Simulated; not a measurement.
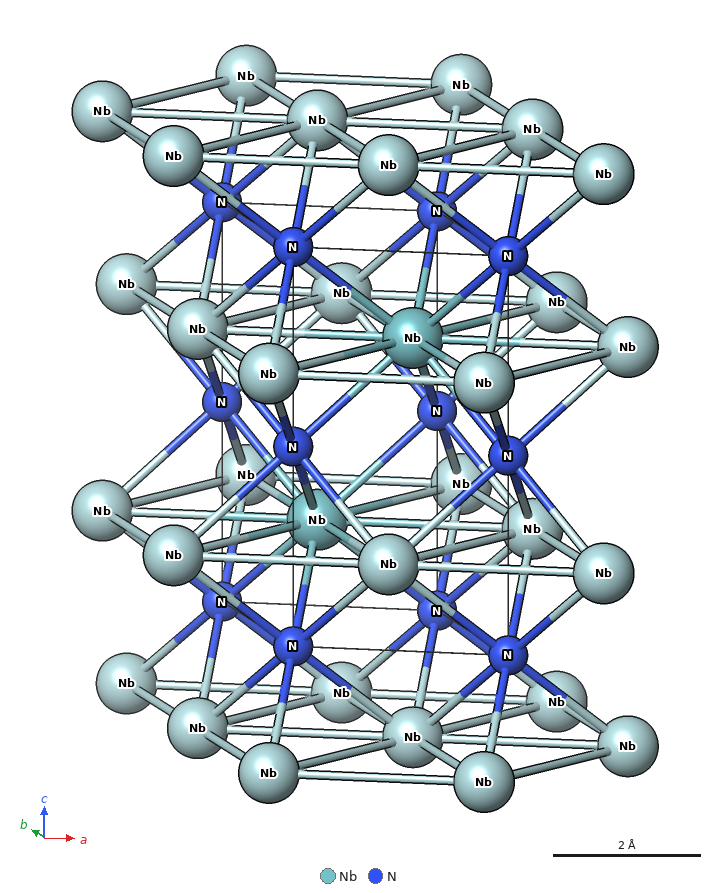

Structure drawing (ball-and-stick), viewed slightly off an axis. The lines enclose the simulation cell; boundary atoms appear with their images. Neighbours across the faces are drawn wherever a bond reaches them, in fainter colours.

```xyz
4
Lattice="2.9833 0.0000 0.0000 -1.4917 2.5836 0.0000 0.0000 0.0000 5.5687" Properties=species:S:1:pos:R:3 pbc="T T T"
Nb    0.0000    1.7224    1.3922
Nb    1.4917    0.8612    4.1766
N     1.4917    2.5836    5.5687
N     1.4917    2.5836    2.7844
```

Calculation details: DFT PBE, scalar-relativistic, plane waves, PAW; E_cut = 420 eV, the zone sampled with 18×18×8 points, Gaussian smearing of 0.1 eV, no spin polarisation.

> State the Bader charges by element.

Nb +1.60 e; N -1.60 e.

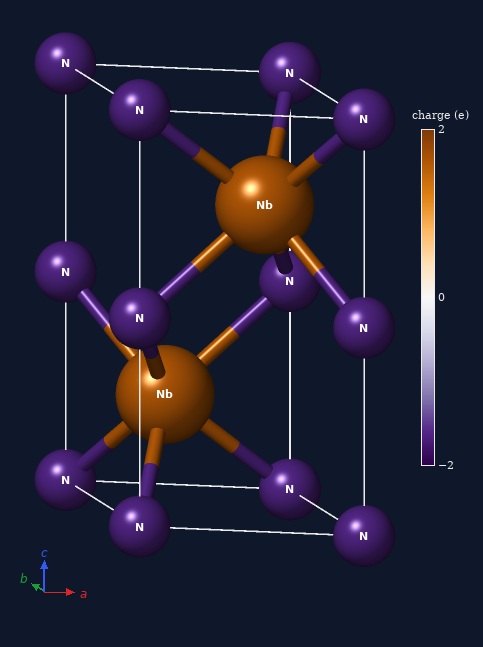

The atoms coloured by those charges.

The model was built from a structure as deposited in the Crystallography Open Database. Earlier steps of the study may have refined or changed the cell and positions. It went into a calculation with the program.

Run time: a run of the PBE single point behind this (4 atoms in its input) took 49 s of wall time on one thread of Arm Neoverse V2, with a peak memory of 0.57 GiB. The command was `dft run input.yaml --threads 1 --pin off --max-ram 2560MiB --backend cpu --events-out ev --progress --plain --runs-dir out`. The host was shared with other jobs. The program was a development build.
